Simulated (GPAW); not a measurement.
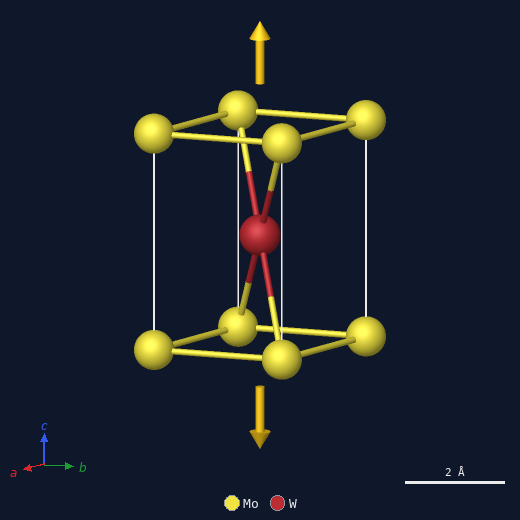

MoW, space group Cmmm (No. 65). The run's cell of 2 atoms is drawn unstrained, with atoms on its boundary repeated; the arrows mark the Cartesian direction z (along c), along which it is stretched or compressed while the other dimensions are held. The atoms keep their fractional positions. The cell is a structure listed in the Materials Project. It needn't be the stable form of this composition.

Alike in all runs: GPAW 26.7.0; functional PBEsol; potentials PAW data sets generated in the run's folder for this functional; cutoff 600 eV; k mesh 9 × 9 × 5 on the run's cell of 2 atoms; occupations fermi-dirac, width 0.05 eV; no spin polarisation; no spin-orbit coupling. Stress is positive in compression.

| strain (%) | ΔE (meV/atom) | stress along z (GPa) | stress across, x (GPa) |
| --- | --- | --- | --- |
| −4 | 6.3 | 11.87 | 1.30 |
| −2 | -6.3 | 1.22 | -3.05 |
| −1 | -5.2 | -3.27 | -5.03 |
| 0 | 0.0 | -7.47 | -6.84 |
| +1 | ? | ? | ? |
| +2 | 22.7 | -15.55 | -9.78 |
| +4 | 61.0 | -22.93 | -11.97 |

### Fit the stress along the strain with a parabola, read off its slope at zero strain, and fill in the missing row.

The slope at zero strain is -432 GPa per unit strain, so the clamped-ion stiffness of this cell along z (C33 in these Cartesian axes) is about 430 GPa. The fit puts the stress at +1 % at -11.82 GPa. The run gave -11.58 GPa along, -8.42 GPa across and ΔE = 9.3 meV/atom.

### At which strain does the stress along the strained direction vanish?

Near −1.7 %: the cell as given is stretched along it at this level of theory (-7.5 GPa), so the energy is least there and not at zero.

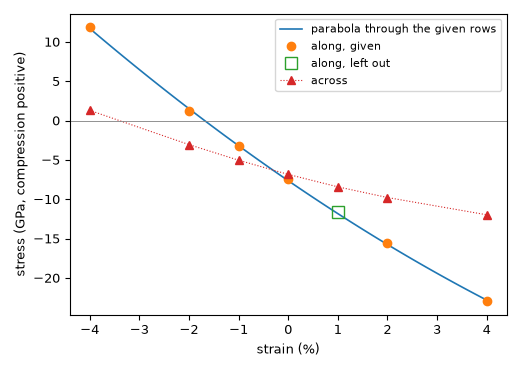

Stress against strain.

Caveat: the density grid can change from cell to cell, which puts small steps into energies and stress; the slope belongs to a cell under 7 GPa of tension, not to the crystal at rest; spin-orbit coupling is left out, which matters for W, if less for volumes and forces than for levels.

Run times: 7 timed runs behind this (PBEsol single point; inputs of 2 atoms) took 30 to 35 s of wall time each (median 33 s), on one thread of Arm Neoverse V2. The hosts were shared with other jobs.
